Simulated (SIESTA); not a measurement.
# Energy of Ni along an even scaling of the cell

System: Ni (Im-3m, 1 atom in the cell).
Method: Kohn-Sham DFT of a periodic cell, LDA, PseudoDojo 0.4 standard, converted to PSML, spin-polarised (SIESTA 5.4.2).

The 7 runs differ only in the geometry, by an even scaling of the cell at fixed fractional positions. The structure derives from a Materials Project entry.

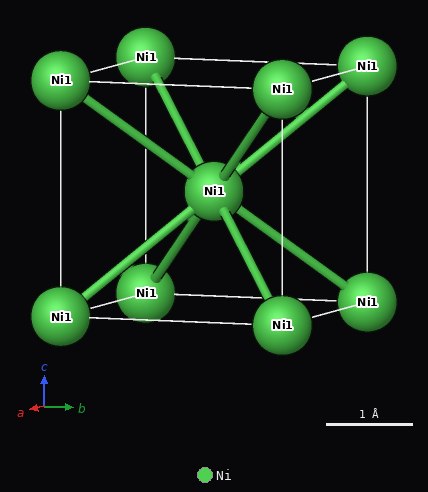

Figure 1. The structure of run 4 (ball-and-stick view of the cell 2 times as large as that of the calculation, set on its symmetry axes, seen slightly off an axis; atoms are numbered from 1 in the order of the input). An atom can appear more than once, as a periodic image.

**Input of run 4**
```
SystemName                      Ni
SystemLabel                     Ni
NumberOfSpecies                 1
NumberOfAtoms                   1
%block ChemicalSpeciesLabel
  1  28 Ni
%endblock ChemicalSpeciesLabel

LatticeConstant                 1.0 Ang
%block LatticeVectors
    -1.3837154700     1.3837154700     1.3837154700
     1.3837154700    -1.3837154700     1.3837154700
     1.3837154700     1.3837154700    -1.3837154700
%endblock LatticeVectors
AtomicCoordinatesFormat         Fractional
%block AtomicCoordinatesAndAtomicSpecies
     0.0000000000     0.0000000000     0.0000000000  1  Ni
%endblock AtomicCoordinatesAndAtomicSpecies

%block kgrid.MonkhorstPack
   13   0   0  0.0
    0  13   0  0.0
    0   0  13  0.0
%endblock kgrid.MonkhorstPack
XC.Functional                   LDA
XC.Authors                      PW92
PAO.BasisSize                   DZP
PAO.EnergyShift                 0.003 Ry
Mesh.Cutoff                     800 Ry
Spin                            polarized
%block DM.InitSpin
    1   1.000
%endblock DM.InitSpin
OccupationFunction              FD
ElectronicTemperature           0.05 eV
MaxSCFIterations                200
SCF.MustConverge                false
SCF.Mixer.Method                Pulay
SCF.Mixer.Weight                0.1
SCF.Mixer.History               10
SCF.DM.Tolerance                5.0e-05
SCF.H.Tolerance                 1.0e-03 eV
WriteForces                     true
Charge.Mulliken                 end
%block PAO.Basis
  Ni 5
  n=3 0 2
    2.442 0.000
  n=4 0 2
    7.025 0.000
  n=3 1 2
    2.721 0.000
  n=4 1 1
    7.025
  n=3 2 2
    4.458 0.000
%endblock PAO.Basis
```

Command:
```bash
siesta Ni.fdf > Ni.out 2>&1
```

Lattice vectors (Å) and fractional positions of run 4:
```
  -1.383715    1.383715    1.383715
   1.383715   -1.383715    1.383715
   1.383715    1.383715   -1.383715
Ni  0.000000  0.000000  0.000000
```

Run 2 differs from it as follows:
```diff
-    -1.3837154700     1.3837154700     1.3837154700
-     1.3837154700    -1.3837154700     1.3837154700
-     1.3837154700     1.3837154700    -1.3837154700
+    -1.3650143198     1.3650143198     1.3650143198
+     1.3650143198    -1.3650143198     1.3650143198
+     1.3650143198     1.3650143198    -1.3650143198
```

**Results, with one run withheld**

| run | volume per atom (Å³) | free energy per atom, from the lowest run given (meV) | pressure (GPa) |
| --- | --- | --- | --- |
| 1 | 9.962 | 0.00 | 1.42 |
| 2 | 10.174 | ? | ? |
| 3 | 10.385 | 7.92 | −7.71 |
| 4 | 10.597 | 20.51 | −11.46 |
| 5 | 10.809 | 38.18 | −15.22 |
| 6 | 11.021 | 60.27 | −18.19 |
| 7 | 11.233 | 86.12 | −21.09 |

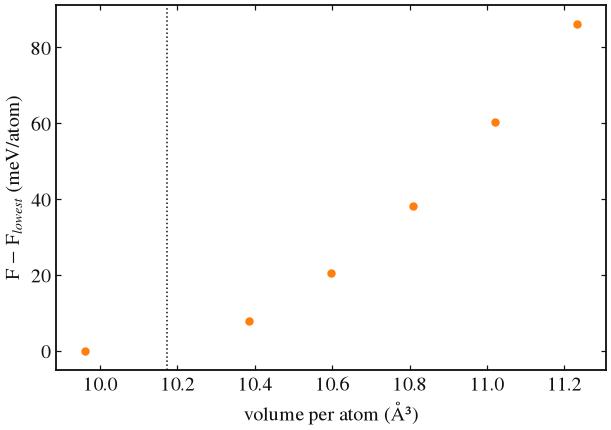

Figure 2. Free energy per atom of the runs given; the dotted line marks run 2.

Estimate the energy of run 2 from the others.

A cubic polynomial in V^(−2/3) (the Birch–Murnaghan form), fitted to the 6 runs given, misses them by at most 0.05 meV per atom. With x = V^(−2/3) − 0.20653 Å⁻², it reads F = 24.862 − 6049.3 x + 3.5582e+05 x² + 6.204e+05 x³ (meV per atom). At run 2 it gives 0.81 meV per atom, and the run itself gives 0.97. The slope of the fit gives a pressure −dF/dV of −3.09 GPa there, and the run prints −2.78 GPa. The two needn't agree exactly: the fit is approximate, and the printed stress carries an error of its own. The fit has its minimum at 10.041 Å³ per atom, where V d²F/dV² gives 243 GPa: the bulk modulus at this level, since symmetry fixes the shape and the positions.

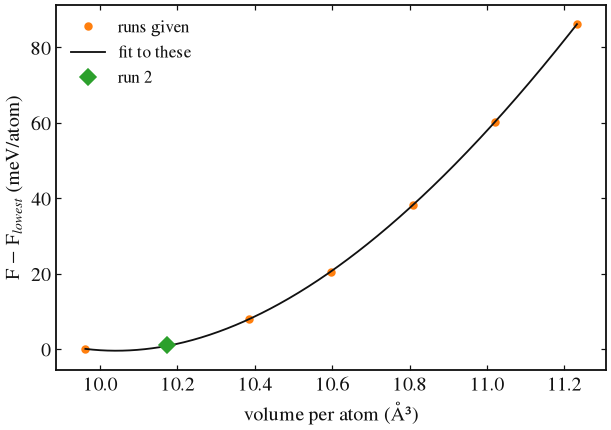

Figure 3. The fit and the withheld run.

**Some lines of the output (run 2)**
```
[...]
outcell: Cell volume (Ang**3)        :     10.1735
stepf: Fermi-Dirac step function
siesta: Etot    =     -4560.815733
siesta: FreeEng =     -4560.832243
        iscf     Eharris(eV)        E_KS(eV)     FreeEng(eV)     dDmax    Ef(eV) dHmax(eV)
siesta: E_KS(eV) =            -4561.9374
siesta: E_KS - E_eggbox =     -4561.9374
siesta: Etot    =     -4561.937403
siesta: FreeEng =     -4561.953832
siesta:         Fermi =      -5.575626
siesta: Cell volume =         10.173529 Ang**3
    Orbital volume contribution        =           0.731524 eV
```

Notes: Points of doubt noted for this run: mulliken charges mean little with such far-reaching orbitals. With a small basis of atomic orbitals these values can differ much from converged plane-wave results.

Cost: 7 timed runs behind this (LDA single point) needed 53 s to 2.6 min of wall time each (median 68 s), on one thread of Arm Neoverse V2. The hosts were shared with other jobs, which can slow a run.
